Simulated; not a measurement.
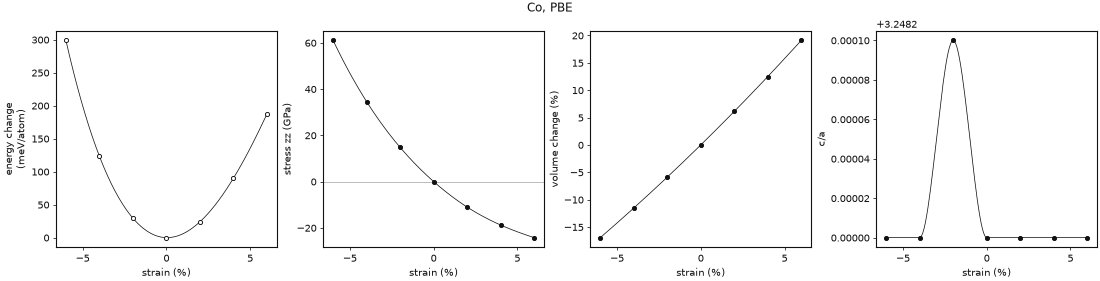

Plotted: energy change, stress zz, volume change and c/a against strain for Co, space group P6_3/mmc (No. 194).

Cell as given: a = 2.492 Å, b = 2.492 Å, c = 8.093 Å, α = 90.00°, β = 90.00°, γ = 120.00°; 4 atoms.

How it was computed, with an electronic-structure code: energy, stress and cell of a relaxed crystal along a series of strains, atoms and what the cell freedom names relaxed within the symmetry; stress is positive in compression; plane waves with PAW datasets, Γ-centred k mesh; energies extrapolated to zero smearing. Level: PBE, collinear spin. The state reached is ferromagnetic.

| setting | value |
| --- | --- |
| wave cutoff | 420 eV |
| k mesh | 24×24×8 |
| occupations | Gaussian |
| smearing width | 0.1 eV |
| strain kind | isotropic |
| cell freedom | cell held, all vectors scaled |

Tabulate the plotted points.

```
strain (%)  energy change (meV/atom)  stress zz (GPa)  volume change (%)     c/a
        -6                       299            61.05             -16.94  3.2482
        -4                       123            34.57             -11.53  3.2482
        -2                        29            14.79              -5.88  3.2483
         0                         0             0.02               0.00  3.2482
         2                        24           -11.02               6.12  3.2482
         4                        90           -18.78              12.49  3.2482
         6                       187           -24.24              19.10  3.2482
```

Keep in mind: far from the equilibrium volume; given cell holds a small stress on this mesh.

Time and hardware: 7 timed runs behind this (PBE single point; inputs of 4 atoms) took 53 to 64 s of wall time each (median 58 s), on one thread of Intel Xeon 6975P-C (Granite Rapids). Launch command: `dft run input.yaml --threads 1 --pin off --max-ram 2560MiB --backend cpu --events-out ev --progress --plain --runs-dir out`. The hosts were shared, and the program was a development build.
